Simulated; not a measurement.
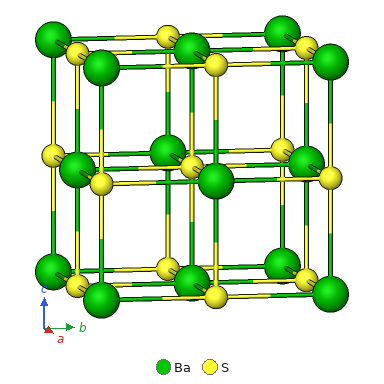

System: BaS, space group Fm-3m (No. 225). The picture shows the conventional cell.

Starting cell:
```
CELL_PARAMETERS angstrom
0.00000 3.19370 3.19370
3.19370 0.00000 3.19370
3.19370 3.19370 0.00000
ATOMIC_POSITIONS crystal
Ba 0.00000 0.00000 0.00000
S 0.50000 0.50000 0.50000
```

Calculation: periodic Kohn-Sham DFT of a crystal at fixed atoms, scaled to the stated factor times the given cell; pressure positive in compression. Level: PBEsol.

- method: all-electron PAW
- relativity: scalar
- k mesh: 8×8×8
- occupations: Fermi–Dirac
- smearing width: 0.02 eV
- nucleus: Gaussian

V(given) is 32.57 Å³/atom.

Describe the result: the pressure against V/V(given). The V/V(given) takes the values 0.94, 0.95, 1.01, 1.04, 1.06.

The pressure falls from 1.793 GPa at V/V(given) 0.94 to −3.248 GPa at 1.06, and changes sign near 0.98. The volume at zero pressure from a fit of the pressures is 31.7 Å³/atom. The bulk modulus from that fit is 46.5 GPa.

| V/V(given) | pressure (GPa) |
| --- | --- |
| 0.94 | 1.793 |
| 0.95 | 1.230 |
| 1.01 | −1.552 |
| 1.04 | −2.627 |
| 1.06 | −3.248 |

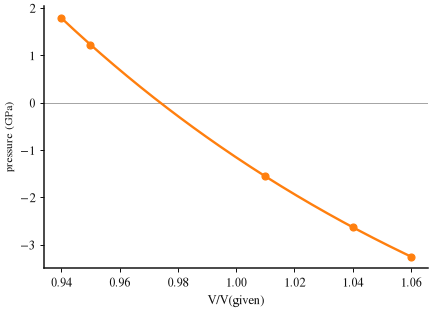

Keep in mind: no spin-orbit coupling on heavy atoms.

Run times: 5 timed runs behind this (inputs of 2 atoms) needed 4.8 to 5.4 s of wall time each (median 5 s), on one thread of Arm Neoverse V1. Launch command: `dft run input.yaml --threads 1 --pin off --max-ram 3072MiB --backend cpu --events-out ev --progress --plain --runs-dir out`. The hosts were shared with other jobs. The program was a development build.
